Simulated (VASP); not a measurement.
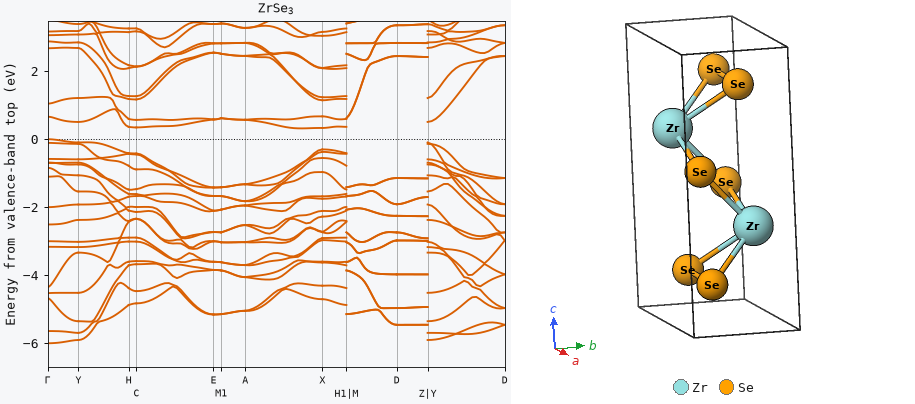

Band structure, beside the structure. Energies are counted from the top of the valence band.

Calculation on ZrSe₃, space group P2_1/m (No. 11), 8 atoms in the cell; a = 5.41 Å, b = 3.75 Å, c = 9.44 Å, α = 90.00°, β = 97.48°, γ = 90.00°.

Method: PBEsol, VASP PAW PBE potentials, release 64 (Zr_sv, Se), no spin polarisation, no spin-orbit coupling, 6×8×4 k mesh, 520 eV cutoff, Gaussian smearing of 0.02 eV (VASP 6.6.1).

### What does the band structure say about the gap?

The bands leave a gap. The gap along this path is 0.32 eV and indirect, from the valence-band top at Γ to the conduction-band bottom between A and X; the smallest direct gap is 0.60 eV, between Γ and Y. At X the lowest conduction band lies only 0.01 eV higher. At Y the top valence band lies only 0.10 eV lower.

### How much do the top valence band and the lowest conduction band disperse along the path?

The top valence band spans 1.4 eV and the lowest conduction band 2.1 eV.

The PAW data sets were made with another functional. Spin-orbit coupling is left out, which matters for Se. LDA, GGA and most meta-GGA functionals understate gaps. The cell was derived from a database entry in an earlier step, so it needn't be the measured one. In reduced coordinates of the cell that was run, Y is (0, 0, 0.5), H is (−0.471, 0, 0.607), C is (−0.5, 0, 0.5), E is (−0.5, 0.5, 0.5), M1 is (−0.529, 0.5, 0.393), A is (−0.5, 0.5, 0), X is (−0.5, 0, 0), H1 is (−0.529, 0, 0.393), M is (−0.471, 0.5, 0.607), D is (0, 0.5, 0.5) and Z is (0, 0.5, 0).

The PBEsol band structure behind this (8 atoms in its input) took 14 min of wall time on one MPI rank of Intel Xeon Platinum 8488C (Sapphire Rapids). Launch command: `mpirun -np 1 vasp_std > vasp.out`. The host was shared with other jobs.
